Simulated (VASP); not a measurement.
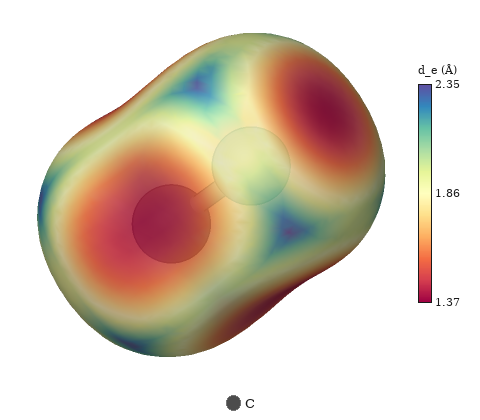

Hirshfeld surface computed for one C₂ unit (covalently bonded non-metal atoms) in YbC2 (I4/mmm), coloured by d_e.

The surface is where the fragment's share of the procrystal density (the sum of the densities of spherically averaged neutral Hartree-Fock atoms) equals one half. d_i and d_e are the distances from the surface to the nearest nucleus inside and outside. From Rb on the atoms have core potentials, so only their outer electrons count.

The cell is taken from a cell listed in the Materials Project, as set up for an electronic-structure calculation.

```cif
data_structure
_symmetry_space_group_name_H-M 'P 1'
_symmetry_Int_Tables_number 1
_cell_length_a 3.8158
_cell_length_b 3.8158
_cell_length_c 6.4276
_cell_angle_alpha 90.000
_cell_angle_beta 90.000
_cell_angle_gamma 90.000
_cell_volume 93.59
loop_
_atom_site_label
_atom_site_type_symbol
_atom_site_fract_x
_atom_site_fract_y
_atom_site_fract_z
_atom_site_occupancy
Yb1 Yb 0.00000 0.00000 0.00000 1
C1 C 0.00000 0.00000 0.40192 1
C2 C 0.50000 0.50000 0.09808 1
Yb2 Yb 0.50000 0.50000 0.50000 1
C3 C 0.50000 0.50000 0.90192 1
C4 C 0.00000 0.00000 0.59808 1
```

Q: What is the shortest distance from the fragment to an atom outside it?

A: C–Yb, 2.58 Å.

Q: How is the surface shared among contacts (nearest atom inside ··· nearest atom outside)?

A: C···Yb 92 %, C···C 8.4 %. The surface faces 6 neighbours with more than 2 % of its area each: 6 Yb.

Q: Give the size and shape of the surface.

A: It encloses about 18.7 Å³, has an area of about 35 Å² and a globularity of 0.97 (1 for a sphere).

Run time: the PBE single point behind this (3 atoms in its input) needed 13 min on one MPI rank of Intel Xeon Platinum 8488C (Sapphire Rapids). Launch command: `mpirun -np 1 vasp_std > vasp.out`. The host was shared with other jobs.
